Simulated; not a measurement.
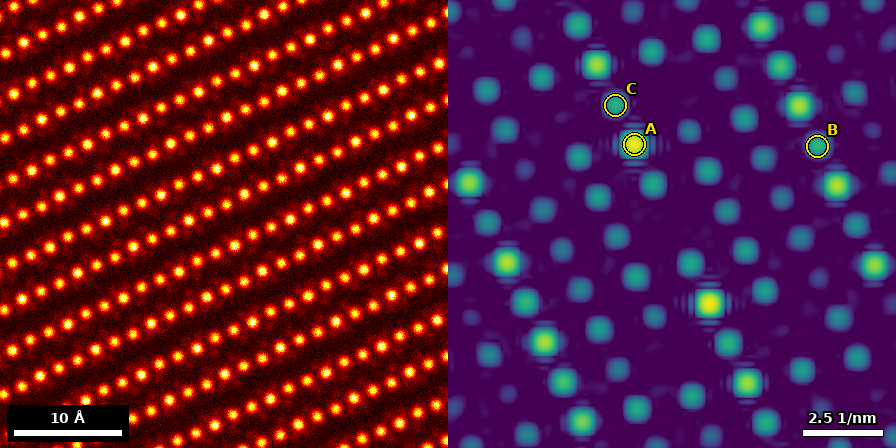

HAADF-like image of a crystal. Simulation: incoherent imaging, intensity Z^1.7 per atom, probe width 0.77 Å, thin sample. The probe carries 25 % of its weight in a tail 2.5 times as wide. The display is stretched by a gamma of 0.8; percentages refer to the linear signal. Shot noise was added.

The right panel is the modulus of the image's Fourier transform on a logarithmic scale.

Which lattice spacings do the marked spots stand for, and what angle do A and B enclose?

A: 3.6 Å, B: 1.9 Å, C: 2.4 Å; A and B enclose about 87°.

The crystal is Rb2MoO4 (C2/m, No. 12) along [110]; the spots are (002), (-3 3 1) and (003). Structure used: the geometry relaxed with DFT, PAW plane waves, pbe.

The run behind this (14 atoms in its input) took 3.4 min (wall time) on 2 threads of Arm Neoverse V1, with a peak memory of 0.83 GiB. The host was shared, so the time is rough. The program was a development build.
